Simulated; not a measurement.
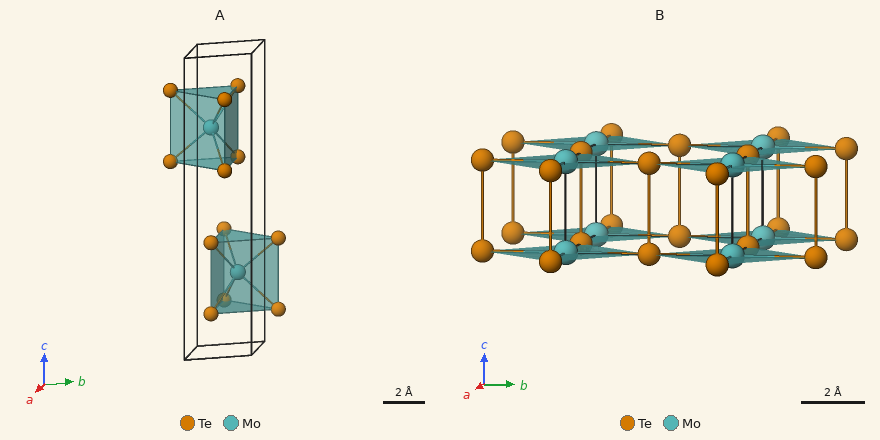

Two structures of Te2Mo, each relaxed to rest (conventional cells in solid outline, small ones repeated, not to one scale). Method: DFT PBE, scalar-relativistic, plane waves, PAW, without spin polarisation.

What structure does each panel show?

A: 2H molybdenite (MoS₂) type, P6_3/mmc. B: 3 atoms a cell on a primitive tetragonal lattice, P4/mmm.

What is the energy order of the two?

A is lower, by 876 meV/atom at this level of theory (energies at zero smearing). Volumes: A 28.0, B 29.0 Å³/atom.

One or both may be structure types tried for this composition rather than known phases.

Timing: of two timed runs behind this, the shorter took 19 s of wall time and the longer 3.4 min, on 1 to 8 threads of Arm Neoverse V1 or Intel Xeon 6975P-C (Granite Rapids). Shared hosts; development build.
